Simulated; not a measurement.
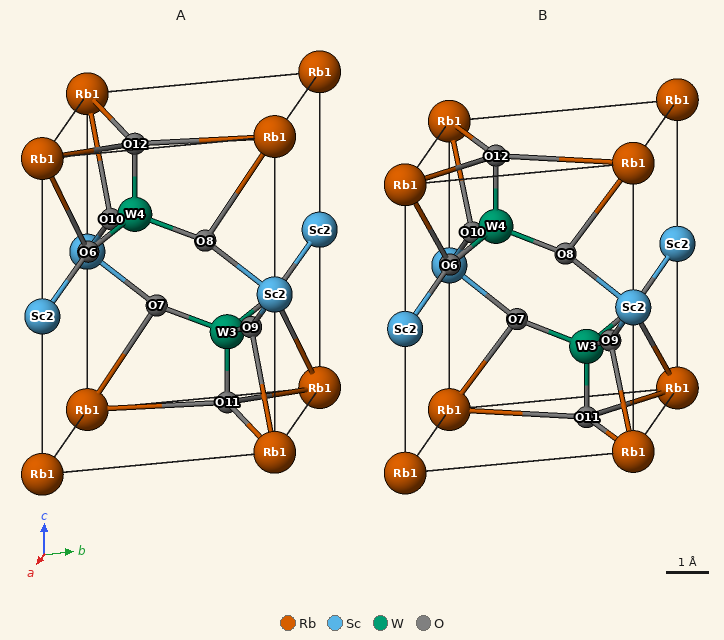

Two geometries of crystalline RbScW₂O₈ (set up in P-3m1): one is the relaxed structure, the other was perturbed away from it. A ball-and-stick model of the cell of the calculation, seen slightly off an axis.

All numbers below come from DFT PBE+U, scalar-relativistic, plane waves, PAW. Settings: plane-wave cutoff 420 eV; k-point mesh 6 × 6 × 4; occupations gaussian; smearing width 0.02 eV; U W 6.2 eV; no spin polarisation.

Q: Which one is perturbed?

A: Structure B is the perturbed one. The volume is changed by −12.0 %. The cell's shape and the atoms are relaxed at that volume. Cell: a = b 5.897 → 5.789 Å (−1.8 %), c 7.841 → 7.159 Å (−8.7 %). Volume −12.0 %. The largest moves relative to the cell, 0.34 Å, are those of O atoms. Largest moves by element: O 0.34 Å, W 0.18 Å. Rb and Sc stay in place. Near-neighbour distances before and after: O–Rb 3.159 → 2.853 Å, O–Rb 3.423 → 3.342 Å, O–Sc 2.103 → 2.070 Å, O–W 1.805 → 1.793 Å. The space group stays P-3m1 (No. 164). Energy change: +25.0 meV per atom. Pressure: 0.0 GPa before, 4.2 GPa after.

Wall times with 12 atoms in the input: PBE+U cell relaxation, 23 s; PBE+U fixed-volume relaxation, 28 s. They ran on 2 threads of AMD EPYC 9R45 (Zen 5). This isn't a like-for-like benchmark. The hosts were shared, and the program was a development build.
